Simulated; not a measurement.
System: Ti.

The calculation's input:

```
crystal:
  lattice:
    - [-2.9004352003, 0.0, 0.0]
    - [-1.4502176001, -2.5118505655, 0.0]
    - [-2.1753264002, -1.2559252828, 13.7729713403]
  atoms:
    - { symbol: Ti, position: [-0.0416583333, -0.0416583333, 0.7499833333] }
    - { symbol: Ti, position: [0.291675, 0.291675, 0.0833166667] }
    - { symbol: Ti, position: [0.1250083333, 0.1250083333, 0.41665] }
    - { symbol: Ti, position: [0.2083416667, 0.2083416667, 0.91665] }
    - { symbol: Ti, position: [0.541675, 0.541675, 0.2499833333] }
    - { symbol: Ti, position: [0.3750083333, 0.3750083333, 0.5833166667] }
basis:
  ecutwfc: 420
kpoints:
  mp_grid: { grid: [23, 23, 5] }
hamiltonian:
  xc: pbesol
scf:
  occupations: { method: gaussian, width: 0.15 }
output:
  forces: true
  stress: true
  eigenvalues: true
  write_density: true
  write_potential: true
  elf: true
  volumetric_format: npy
```

Command:

```sh
dft run input.yaml --threads 2 --pin off --max-ram 5120MiB --backend cpu --events-out ev --progress --plain --runs-dir out
```

Below, planes, directions and counts refer to the conventional cell (a = 5.02 Å, b = 2.90 Å, c = 14.00 Å, α = 90.00°, β = 100.34°, γ = 90.00°).

Space group C2/m; not relaxed (largest force 0.8 eV/Å); computed without spin polarisation.

These are results of an electronic-structure code, DFT PBEsol, scalar-relativistic, plane waves, PAW, not measurements.

Question: Predict the valence pseudo-density and electron localisation function between the atoms.

Answer: Ti–Ti (2.44 Å): the density is about 0.3 e/Å³ at the midpoint; the ELF is about 0.10 at the midpoint; no localised pair shows between them.
The ELF has a maximum of about 0.70 in the space between the atoms, on no atom or two-centre bond.

Question: Metal or insulator at this level of theory?

Answer: It has no gap at the Fermi level in this calculation.

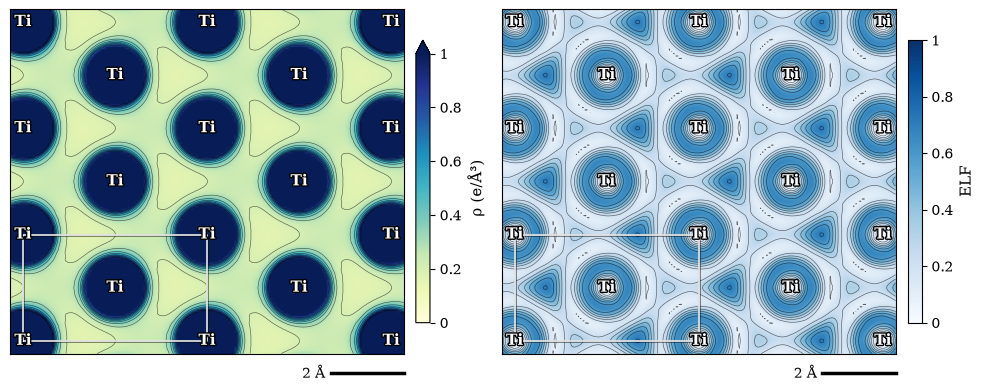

Computed valence pseudo-density and electron localisation function on the (001) plane of the conventional cell, in this order. 

The density is the valence pseudo-density of a PAW calculation; it isn't the true density close to the nuclei.

Time and hardware: the PBEsol single point behind this (6 atoms in its input) took 92 s of wall time on 2 threads of Intel Xeon Platinum 8259CL (Skylake/Cascade Lake), with a peak memory of 2 GiB. The host was shared with other jobs. The program was a development build.
